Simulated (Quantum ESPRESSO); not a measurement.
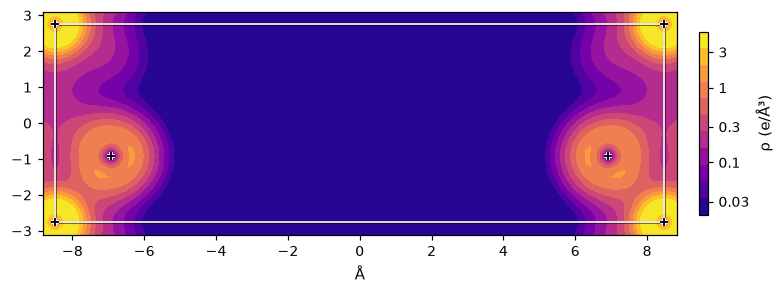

The valence charge density (pseudo) on a plane through atoms (crosses mark nuclei in the plane).

These are results of Kohn-Sham DFT of a periodic cell, LDA, PseudoDojo 0.4.1 SR LDA standard (Quantum ESPRESSO), not measurements.

Candidates:
A. WS₂, a = 3.18 Å, b = 3.18 Å, c = 16.95 Å, α = 90.00°, β = 90.00°, γ = 120.00°. Space group P-6m2; a cell that goes back to a database of computed crystals (as listed there, or changed since), not necessarily the ambient phase; not relaxed (largest force 0.4 eV/Å); computed pressure about −2 GPa in this cell.
B. Te₂Pt, a = 4.01 Å, b = 4.01 Å, c = 5.20 Å, α = 90.00°, β = 90.00°, γ = 120.00°. Space group P-3m1; not relaxed (largest force 0.6 eV/Å); computed pressure about 2 GPa in this cell.

> Which candidate gave the map?

Candidate A: WS₂ on the (110) plane of the conventional cell, which holds W and S. W–S (2.41 Å): the density is about 0.63 e/Å³ at the midpoint.

Of two timed runs behind this (LDA band structure; inputs of 3 atoms), the shorter needed 3.8 min of wall time and the longer 3.9 min, on one thread of Arm Neoverse V2. The hosts were shared, so the times are rough. The version of Quantum ESPRESSO was 7.5.
